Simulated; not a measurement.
**MoSe$_{2}$: single-point calculation**

The run: single-point calculation of MoSe$_{2}$ (R3m, 3 atoms in the cell). Method and program: DFT PBE+D3(BJ), scalar-relativistic, plane waves, PAW, PAW set soft_1, spin-polarised.

The structure derives from an entry of the Crystallography Open Database.

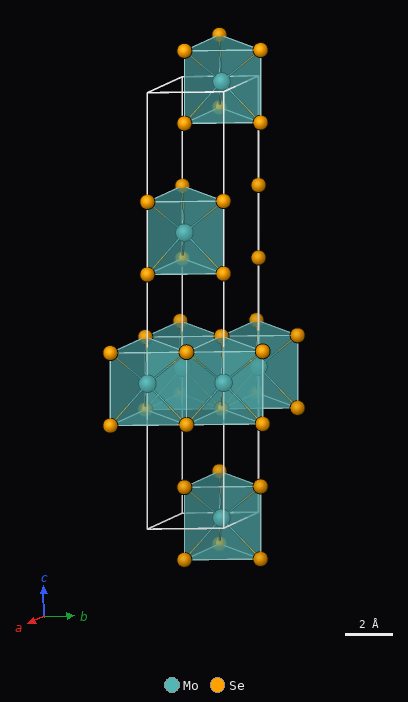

The structure (polyhedral view of the cell 3 times as large as that of the calculation, set on its symmetry axes, seen slightly off an axis; polyhedra are completed across the faces of the cell). An atom can appear more than once, as a periodic image.

Input
```yaml
crystal:
  lattice:
    - [1.6460009463, 0.9503190894, 6.464]
    - [-1.6460009463, 0.9503190894, 6.464]
    - [0.0, -1.9006381789, 6.464]
  atoms:
    - { symbol: Mo, position: [0.6667, 0.6667, 0.6667], spin: 1.0 }
    - { symbol: Se, position: [0.2503666667, 0.2503666667, 0.2503666667] }
    - { symbol: Se, position: [0.4167, 0.4167, 0.4167] }
basis:
  ecutwfc: 420
kpoints:
  mp_grid: { grid: [6, 6, 6] }
hamiltonian:
  xc: pbe
  pseudopotentials: { kind: paw, paw: { folder: soft_1 } }
  dispersion: d3bj
scf:
  occupations: { method: gaussian, width: 0.1 }
  lower_state_search: "off"
output:
  forces: true
  stress: true
  eigenvalues: true
  populations: true
magnetization:
  spin_polarized: true
```

Machine: 2 threads of Arm Neoverse N1, 98 GiB of memory available, shared host.

Launch command:
```bash
dft run input.yaml --threads 2 --pin off --max-ram 6144MiB --backend cpu --events-out ev --progress --plain --runs-dir out
```

Log
```
basis.fft_grid_basis auto: the FFT boxes are laid along the combinations [[1, 0, -1], [0, 1, -1], [0, 0, 1]] of the cell's own vectors, 3.292, 3.292 and 6.738 Å long. The dense box has 24×24×48 points. Along the cell's own vectors, as sized, it would have 48×48×48, 4.00 times as many. Of the 6 symmetry operations that the crystal satisfies within crystal.symmetry.tolerance (time reversal apart; of a slab, those that keep its plane) the dense box along the cell's own vectors carries 6, and the one as laid loses 4 of those. basis.fft_grid_basis: typed keeps the cell's own vectors: state it where this run's energies or levels are differenced outside the engine with another run's, or held beside a run that keeps those vectors.
Engine: dft, aarch64-unknown-linux-gnu
Pseudopotentials: kind: paw
Pseudopotential: Mo, paw, valence charge 14, recommended cutoff 420 eV (normal), [file]
Pseudopotential: Se, paw, valence charge 16, recommended cutoff 420 eV (normal), [file]
Functional definition: PBE
  parameter kappa = 0.804
  parameter beta = 0.06672455060314922
  exchange = pbe_x(kappa = kappa, mu = beta*pi^2/3)
  correlation = pbe_c(beta = beta)
Crystal: 3 atoms, lattice volume = 60.667 Å³
Basis set: ecut = 420 eV, 1209 PW (Γ), FFT grids on a1−a3, a2−a3, a3, exchange–correlation on 48×48×96 points (8 copies of the dense FFT grid, shifted against one another)
Bands: 29, of which v1, the nominal top of the filled ones, is band 23 counted from 1 (22 counted from 0)
Symmetry: 6 space group operations
Space group: R3m (ITA 160), of the structure as read, at distance tolerance 3.9e-5 Å
Magnetic group: BNS 160.65 (UNI 1295), of the structure as read, at distance tolerance 3.9e-5 Å
k-points: 32 of 216 (time reversal used)
Non-local potential: Mo, projectors of the file, l = 0: 3, l = 1: 2, l = 2: 2, l = 3: 1
Non-local potential: Se, projectors of the file, l = 0: 2, l = 1: 2, l = 2: 3, l = 3: 1
PAW form: soft (Blöchl's): semilocal exchange-correlation on the pseudo side does not see the compensation charge
PAW one-centre angular grid: Mo, 590 points (default); XC on 64 Gauss nodes
PAW one-centre angular grid: Se, 590 points (default); XC on 64 Gauss nodes
Initial density: superposition of atomic densities (chi_scale 0.1, normalization cell)
Starting moments: Σ|m| = 1 μB on 1 of 3 sites
Initial wavefunctions: pseudopotential atomic-orbital guess
Functional: x = pbe(κ = 0.804, μ = 0.2195149727645171), c = pbe(β = 0.06672455060314922)
SCF iter   1: F=—  HF=-15898.341331 eV  |F-HF|=—  |Δ(HF+E_count)|=         —  Δρ=5.50e-2 (↑5.50e-2 ↓2.38e-2)  dr2=3.94e0  dr2_m=3.62e-1  M=0.000 μB ∫|m|=0.257 μB  β_m=0.30  ethr=3.10e-3  ⟨swp⟩=5.6  Hψ=7308  notcnv=0
preconditioner: auto → Resta (q_TF=auto, 2.605 Å⁻¹)  ε∞=5.1  [insulator: Δε(μ)=0.473 eV  Ē_g=9.995 eV  σ=0.100 eV  W_gap=1.00  n_scr=22 (ndim 8)  ℏωp=20.2 eV  f_vac=0.028  D(μ)=0.00/eV (n_scr^D=0)  ε∞_Penn≈5.1]
spin=Collinear: Resta preconditioning applied to the charge; magnetization (m = ρ↑ − ρ↓) channel mixes plain (no charge-response kernel on spin).
SCF iter   2: F=—  HF=-15897.715459 eV  |F-HF|=—  |Δ(HF+E_count)|=   6.26e-1  Δρ=2.96e-2 (↑2.96e-2 ↓1.82e-2)  dr2=7.73e-1  dr2_m=1.83e-1  M=0.000 μB ∫|m|=0.232 μB  β_m=0.30  ethr=3.10e-3  ⟨swp⟩=2.0  Hψ=2802  notcnv=0  defer=106
SCF iter   3: F=—  HF=-15897.600215 eV  |F-HF|=—  |Δ(HF+E_count)|=   1.15e-1  Δρ=1.63e-2 (↑1.63e-2 ↓1.56e-2)  dr2=3.19e-1  dr2_m=9.63e-2  M=0.000 μB ∫|m|=0.195 μB  β_m=0.30  ethr=1.68e-3  ⟨swp⟩=2.0  Hψ=2330  notcnv=0  defer=106
SCF iter   4: F=—  HF=-15897.552421 eV  |F-HF|=—  |Δ(HF+E_count)|=   4.78e-2  Δρ=1.10e-2 (↑1.10e-2 ↓9.02e-3)  dr2=2.52e-2  dr2_m=5.23e-2  M=0.000 μB ∫|m|=0.157 μB  β_m=0.30  ethr=6.93e-4  ⟨swp⟩=2.0  Hψ=2509  notcnv=0  defer=107
SCF iter   5: F=—  HF=-15897.559792 eV  |F-HF|=—  |Δ(HF+E_count)|=   7.37e-3  Δρ=8.01e-3 (↑6.60e-3 ↓8.01e-3)  dr2=6.20e-3  dr2_m=2.87e-2  M=0.000 μB ∫|m|=0.127 μB  β_m=0.30  ethr=5.48e-5  ⟨swp⟩=1.6  Hψ=2680  notcnv=0  defer=107
SCF iter   6: F=—  HF=-15897.565795 eV  |F-HF|=—  |Δ(HF+E_count)|=   6.00e-3  Δρ=5.80e-3 (↑5.80e-3 ↓4.98e-3)  dr2=1.07e-3  dr2_m=1.60e-2  M=0.000 μB ∫|m|=0.102 μB  β_m=0.30  ethr=1.35e-5  ⟨swp⟩=2.0  Hψ=2450  notcnv=0  defer=107
SCF iter   7: F=—  HF=-15897.568985 eV  |F-HF|=—  |Δ(HF+E_count)|=   3.19e-3  Δρ=4.11e-3 (↑3.96e-3 ↓4.11e-3)  dr2=3.28e-4  dr2_m=9.00e-3  M=0.000 μB ∫|m|=0.082 μB  β_m=0.30  ethr=2.33e-6  ⟨swp⟩=1.7  Hψ=2169  notcnv=0  defer=107
Mixer restart at iter 7: flushing history
spin-set hold released at iteration 7 (site moments contracting): the magnetisation degrees of freedom join the quasi-Newton model from the next iteration; the mixer history was flushed
SCF iter   8: F=—  HF=-15897.570817 eV  |F-HF|=—  |Δ(HF+E_count)|=   1.83e-3  Δρ=3.06e-3 (↑3.06e-3 ↓3.03e-3)  dr2=1.34e-4  dr2_m=5.11e-3  M=0.000 μB ∫|m|=0.066 μB  β_m=0.65  ethr=7.14e-7  ⟨swp⟩=2.0  Hψ=2022  notcnv=0  defer=107
SCF iter   9: F=—  HF=-15897.573662 eV  |F-HF|=—  |Δ(HF+E_count)|=   2.84e-3  Δρ=5.21e-4 (↑1.63e-4 ↓5.21e-4)  dr2=4.81e-4  dr2_m=4.18e-5  M=0.000 μB ∫|m|=0.012 μB  β_m=0.56  ethr=2.92e-7  ⟨swp⟩=2.9  Hψ=3422  notcnv=0  defer=107
SCF iter  10: F=—  HF=-15897.573636 eV  |F-HF|=—  |Δ(HF+E_count)|=   2.58e-5  Δρ=2.09e-4 (↑2.09e-4 ↓1.75e-4)  dr2=6.14e-6  dr2_m=1.98e-5  M=0.000 μB ∫|m|=0.008 μB  β_m=0.78  ethr=2.92e-7  ⟨swp⟩=2.0  Hψ=2399  notcnv=0  defer=107
SCF iter  11: F=—  HF=-15897.573677 eV  |F-HF|=—  |Δ(HF+E_count)|=   4.06e-5  Δρ=5.79e-5 (↑5.12e-5 ↓5.79e-5)  dr2=1.53e-6  dr2_m=1.50e-6  M=0.000 μB ∫|m|=0.002 μB  β_m=0.89  ethr=1.33e-8  ⟨swp⟩=2.3  Hψ=3252  notcnv=0  defer=107
SCF iter  12: F=—  HF=-15897.573681 eV  |F-HF|=—  |Δ(HF+E_count)|=   4.87e-6  Δρ=5.37e-6 (↑5.24e-6 ↓5.37e-6)  dr2=1.32e-7  dr2_m=2.64e-9  M=0.000 μB ∫|m|=0.000 μB  β_m=0.90  ethr=3.33e-9  ⟨swp⟩=2.2  Hψ=3209  notcnv=0  defer=107
iter 13 did not close the SCF: its close was put off for a magnetic moment that had not settled (scf_convergence_deferred on its scf_iter line)
SCF iter  13: F=-15897.573682 eV  HF=-15897.573682 eV  |F-HF|=2.31e-8  |Δ(HF+E_count)|=   1.47e-7  Δρ=3.09e-6 (↑3.09e-6 ↓2.92e-6)  dr2=3.37e-8  dr2_m=1.16e-9  M=-0.000 μB ∫|m|=0.000 μB  β_m=0.88  ethr=2.17e-10  ⟨swp⟩=9.9  Hψ=8388  notcnv=0
iter 14 did not close the SCF: its close was put off for a magnetic moment that had not settled (scf_convergence_deferred on its scf_iter line)
SCF iter  14: F=-15897.573682 eV  HF=-15897.573682 eV  |F-HF|=4.35e-9  |Δ(HF+E_count)|=   4.42e-8  Δρ=1.12e-6 (↑1.07e-6 ↓1.12e-6)  dr2=2.26e-9  dr2_m=2.74e-10  M=-0.000 μB ∫|m|=0.000 μB  β_m=0.94  ethr=7.32e-11  ⟨swp⟩=2.7  Hψ=7031  notcnv=0
SCF iter  15: F=-15897.573682 eV  HF=-15897.573682 eV  |F-HF|=3.46e-11  |Δ(HF+E_count)|=   5.41e-9  Δρ=2.89e-7 (↑2.89e-7 ↓2.58e-7)  dr2=9.41e-11  dr2_m=1.17e-11  M=-0.000 μB ∫|m|=0.000 μB  ethr=4.91e-12  ⟨swp⟩=2.0  Hψ=5500  notcnv=0
WARN: the starting moments were not kept: the SCF closed with an absolute magnetisation of 6.3e-6 μB, where they sum to 1 μB in size (1 site). That is at most 0.1 of that sum. Measured as dr2_m measures the in/out step, that magnetisation stands 3.2e-12 eV from none, at or under the dr2_threshold of 1.0e-7 eV: it is no larger than a step whose dr2_m would equal this threshold. The system may hold no moment; this SCF shows only that its start led to no more than that. To try another start: raise the starting moments (crystal.atoms[].spin, magnetization.per_species, magnetization.initial_magnetization, or on a non-collinear deck that types none of these the spinor_matrix: blocks that start its atoms; where the total moment is fixed, keep their sum and leave initial_magnetization as it is; typed ones take the place of any that the run laid by itself, positive ones on a crystal's lanthanoids without a Hubbard term where scf.initial_density.shell_occupations: [] is typed) or, if the notice of its spin-set hold's release reads "site moments contracting" or "site moments show no strong build", lengthen the hold (scf.mixing.spin_hold: { on: { confirm: 4 } }). Each may lead to a state that holds a moment. A second SCF, from the converged charge density, with the starting moments and any scf.initial_density.shell_occupations laid on it anew, would have followed, and was not run: the deck does not ask for one (magnetization.retry_lost_moments is false, the default). To let it run, set magnetization.retry_lost_moments: true and run the deck again, where that key's refused combinations let it; where memory then withholds it, that run's warning says so.
SCF 1 converged in 15 iterations: F = -15897.573682 eV  dr2 = 9.41e-11
  greatest PAW one-centre occupation: 1.000 electrons in one spin orbital (limit 2), on the Se atom at site 1 (counted from 0), in its partial waves of l = 2
```

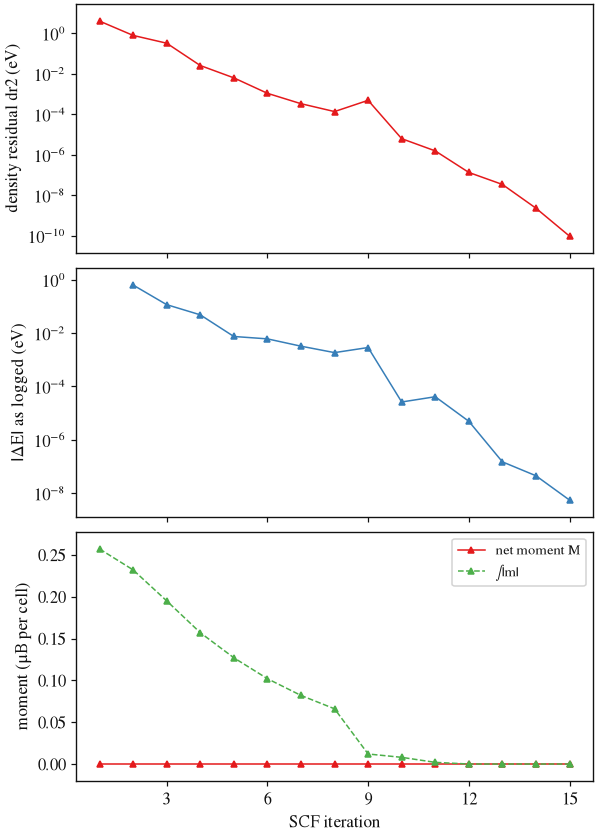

Convergence of the self-consistent field: density residual dr2, size of the energy change and magnetic moment against the SCF iteration. The residual comes down, with one marked jump up, by a factor of about 4, at step 9. The net moment stays at 0.0 μB per cell, and ∫|m| falls to zero.

```
SCF converged after 15 iterations
Magnetization: -0.0000 μB (23.0000 up, 23.0000 down)
Absolute magnetization: 0.0000 μB (∫|ρ↑−ρ↓|, with the PAW one-centre terms)
Spin contamination: 0.0000 ħ² per cell (⟨S²⟩ above its minimum at these occupations)
Per-site moments (μB) at R_I (Å): [(-1.708926483818428e-6, 1.0273678012868446), (9.547177570628516e-7, 1.0273678012868446), (1.0098626780176365e-6, 1.0290929667751463)]
Free energy (F): -15897.573682 eV
Harris-Foulkes:  -15897.573682 eV  (|F-HF|=3.46e-11)
Internal energy: -15897.573682 eV  (E = F + TS)
E sigma→0 (E₀):  -15897.573682 eV
Fermi energy:    12.598427 eV
--- Per-component energies (eV) ---
  E_band       = -833.530019
  E_kinetic    = 647.594801
  E_local      = -6534.225935  (includes V_loc(G=0)·N_el)
  E_nonlocal   = -559.951403
  E_hartree    = 3275.826152
  E_xc         = -348.403411
  E_vxc        = -403.155792  (∫ρ·V_xc dr)
  E_paw        = -7471.831369  (= ΣΔE_a)
  E_vpaw       = -535.443304  (= ΣTr[D̂ρ^β])
  E_aug_tail   = -0.000710  (compensation charges beyond the density's cutoff)
  E_ewald      = -4905.178879
  E_disp       = -1.402928  (pairwise vdW)
  E_smearing   = -0.000000  (= −TS)
  E_closure    = 0.000000  (closes the sum)
  Σ components = -15897.573682   (vs F -15897.573682, Δ=0.00e0)
--- Forces (eV/Å), atoms counted from 1 ---
  atom   1  Mo    -0.00000000    -0.00000000     0.11074784
  atom   2  Se     0.00000000     0.00000000    -1.12652192
  atom   3  Se     0.00000000    -0.00000000     1.01577370
  max |Σ_I F_I| component: 3.77e-7 eV/Å
--- Stress (GPa, compression-positive) ---
        2.177023       0.000000       0.000000
        0.000000       2.177023      -0.000000
       -0.000000      -0.000000       7.376296
  P = ⅓ Tr σ = 3.9101 GPa (39.101 kbar)
--- Band table (eV; the first three rows and the last of 64) ---
  k-point 0 ↑: bands = ["-49.1218", "-35.7470", "-35.7470", "-35.7449", "-35.7449", "-35.7063", "-35.7063", "-35.7031", "-35.7031", "-35.6899", "-35.6852", "-23.2958", "-23.1160", "-23.1160", "-2.8953", "-1.4263", "5.5344", "9.2525", "9.2525", "10.3053", "10.3053", "11.0886", "11.2769", "14.5368", "14.5368", "15.0088", "15.0088", "17.3240", "20.0475"]
  k-point 1 ↑: bands = ["-49.1158", "-35.7469", "-35.7459", "-35.7449", "-35.7438", "-35.7065", "-35.7064", "-35.7035", "-35.7032", "-35.6893", "-35.6847", "-23.2800", "-23.1861", "-23.1318", "-2.5113", "-1.2662", "5.9833", "8.4303", "9.1865", "9.6372", "9.7594", "11.0115", "11.3491", "13.7481", "14.3566", "14.5002", "15.0364", "18.8232", "20.6023"]
  k-point 2 ↑: bands = ["-49.1037", "-35.7468", "-35.7447", "-35.7436", "-35.7416", "-35.7070", "-35.7067", "-35.7041", "-35.7035", "-35.6883", "-35.6836", "-23.3236", "-23.2483", "-23.1631", "-1.5971", "-0.8939", "6.3247", "7.3848", "7.7350", "8.9530", "10.3923", "10.4940", "10.5888", "13.4962", "13.7946", "15.2969", "15.5840", "18.8216", "19.1309"]
  k-point 31 ↓: bands = ["-49.1218", "-35.7470", "-35.7470", "-35.7449", "-35.7449", "-35.7063", "-35.7063", "-35.7030", "-35.7030", "-35.6897", "-35.6854", "-23.2958", "-23.1160", "-23.1160", "-2.6693", "-1.7877", "6.5288", "8.8837", "9.2376", "9.2376", "10.3311", "10.3311", "12.1776", "14.6415", "14.6415", "14.8721", "14.8721", "17.7126", "20.4457"]
--- Löwdin populations: 3 sites ---
  site symbol       q [e]    m [muB]
     0     Mo     13.8086    -0.0000
     1     Se     16.0120     0.0000
     2     Se     16.0095     0.0000
  spilling = 0.003692 (of n_electrons = 46.000000)
```

File populations.tsv
```
# site	symbol	l	j	q_up	q_dn
# orbitals = lowdin
# n_electrons = 46.000000
# spilling = 0.003692
0	Mo	0_4S	-	0.979463	0.979463
0	Mo	0_5S	-	0.263878	0.263878
0	Mo	1_4P	-	2.996785	2.996785
0	Mo	2_4D	-	2.664189	2.664191
1	Se	0_4S	-	0.900434	0.900434
1	Se	1_4P	-	2.106680	2.106679
1	Se	2_3D	-	4.998889	4.998889
2	Se	0_4S	-	0.901243	0.901243
2	Se	1_4P	-	2.104628	2.104627
2	Se	2_3D	-	4.998895	4.998895
```

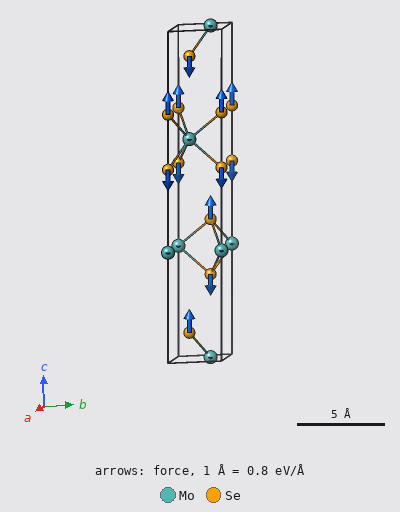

Forces on the atoms as blue arrows (ball-and-stick view of the cell 3 times as large as that of the calculation, set on its symmetry axes, seen slightly off an axis). The largest act on Se2 (1.13 eV/Å); Se3 (1.02 eV/Å). Atoms are counted from 1 in the order of the input and aren't labelled in the picture. The geometry is not a stationary point of this energy.

Results in brief

| quantity | value |
| --- | --- |
| outcome | converged |
| space group (tolerance 0.01 Å) | R3m (160) |
| electrons treated | 46 |
| free energy | −15897.5737 eV |
| Fermi energy | 12.598 eV |
| gap on the k-point mesh | 0.87 eV |
| net moment of the cell | 0.00 μB |
| integrated absolute moment | 0.00 μB |
| pressure | 3.91 GPa |
| largest force (length of the vector) | 1.127 eV/Å |
| wall time | 16 s (CPU time 31 s) |
| peak memory | 0.35 GiB |

Remarks

The program warns: some starting moments were not kept.
